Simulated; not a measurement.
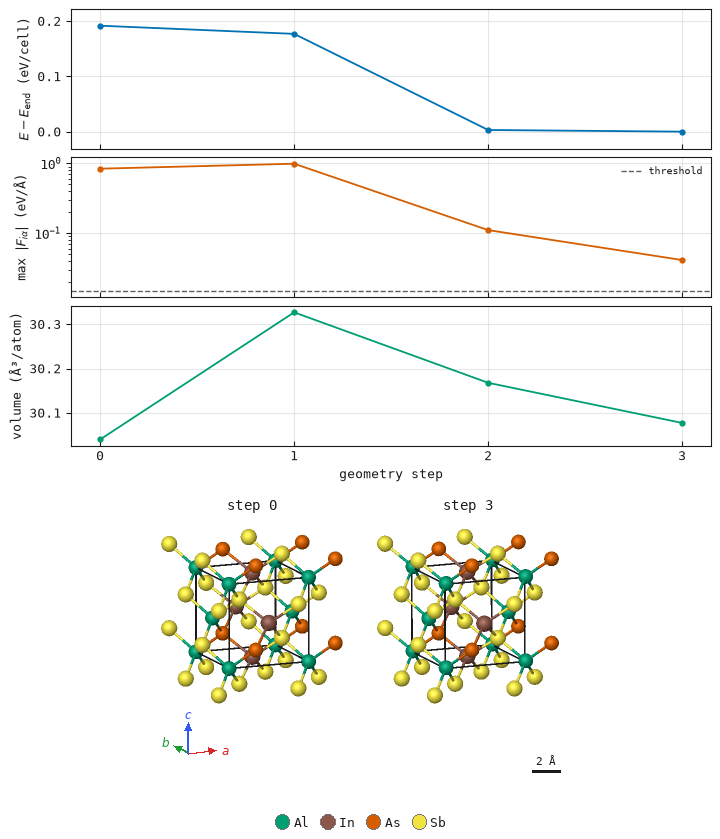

First and last geometry of a relaxation of crystalline Al$_{2}$In$_{2}$Sb$_{3}$As (set up in Cmm2), with the history of the run. A ball-and-stick model of the cell of the calculation, seen slightly off an axis.

Case: 1 of 4 Sb sites taken by As, cell and atoms relaxed.

Theory: DFT PBEsol, scalar-relativistic, plane waves, PAW.

Input file:
```yaml
crystal:
  lattice:
    - [0.0, 0.0, 6.2162960658]
    - [-4.3965662587, 4.3965662587, 0.0]
    - [-4.3965662587, -4.3965662587, 0.0]
  atoms:
    - { symbol: Al, position: [0.0, 0.0, 1.0] }
    - { symbol: Al, position: [0.0, 0.5, 0.5] }
    - { symbol: In, position: [0.5, 0.5, 0.0] }
    - { symbol: In, position: [0.5, 0.0, 0.5] }
    - { symbol: As, position: [0.2324235882, 0.75, 0.25] }
    - { symbol: Sb, position: [0.2324235882, 0.25, 0.75] }
    - { symbol: Sb, position: [0.7675764118, 0.75, 0.75] }
    - { symbol: Sb, position: [0.7675764118, 0.25, 0.25] }
basis:
  ecutwfc: 420
kpoints:
  mp_grid: { grid: [6, 6, 6] }
hamiltonian:
  xc: pbesol
scf:
  occupations: { method: gaussian, width: 0.01 }
output:
  forces: true
  stress: true
  eigenvalues: true
relax:
  adjacent_minimum: "off"
  f_tol: 0.015
  max_steps: 60
  cell: { stress_tol: 0.15 }
```

Run as
```bash
dft run input.yaml --threads 1 --pin off --max-ram 2560MiB --backend cpu --events-out ev --progress --plain --runs-dir out
```

What do the curves and the structures tell?

The run was cut off at its time limit before it had confirmed the relaxation, so the last structure need not be the relaxed one. The largest moves relative to the cell, 0.11 Å, are those of Al1 and Al2. Al1 goes along [1 −1 1]. By element the largest moves are Al 0.11 Å, In 0.09 Å, As 0.01 Å, Sb 0.01 Å. The volume changes by +0.1 %, with a 6.216 → 6.222 Å (+0.1 %), b = c 6.218 → 6.219 Å (0.0 %), α 90.0° → 89.8°. Near-neighbour distances that change, for instance: Al1–As5 2.631 → 2.526 Å, In3–As5 2.757 → 2.668 Å, Al1–Sb6 2.631 → 2.672 Å, In3–Sb6 2.757 → 2.785 Å. Bond angles that change, for instance: Al1–Sb6–Al2 113.4° → 117.8°, Al1–Sb8–In3 109.4° → 113.2°, In3–Sb6–In4 105.8° → 109.0°. The space group stays Cmm2 (No. 35). Over 3 geometry steps the energy falls by 0.192 eV per cell of the calculation. The largest force component goes from 0.84 to 0.041 eV/Å. Pressure: 0.37 GPa at the start and −0.05 GPa at the end. The run took 10 min on 1 thread of AMD EPYC (Zen 3), on a shared host, peak memory 0.82 GiB.

```json
{"step": "0", "E − E(0), meV/atom": "0.00", "largest force component, eV/Å": "0.8384", "pressure, GPa": "0.37", "volume, Å³/atom": "30.040"}
{"step": "1", "E − E(0), meV/atom": "-1.85", "largest force component, eV/Å": "0.9874", "pressure, GPa": "-0.39", "volume, Å³/atom": "30.327"}
{"step": "2", "E − E(0), meV/atom": "-23.58", "largest force component, eV/Å": "0.1109", "pressure, GPa": "-0.19", "volume, Å³/atom": "30.168"}
{"step": "3", "E − E(0), meV/atom": "-23.96", "largest force component, eV/Å": "0.0414", "pressure, GPa": "-0.05", "volume, Å³/atom": "30.077"}
```
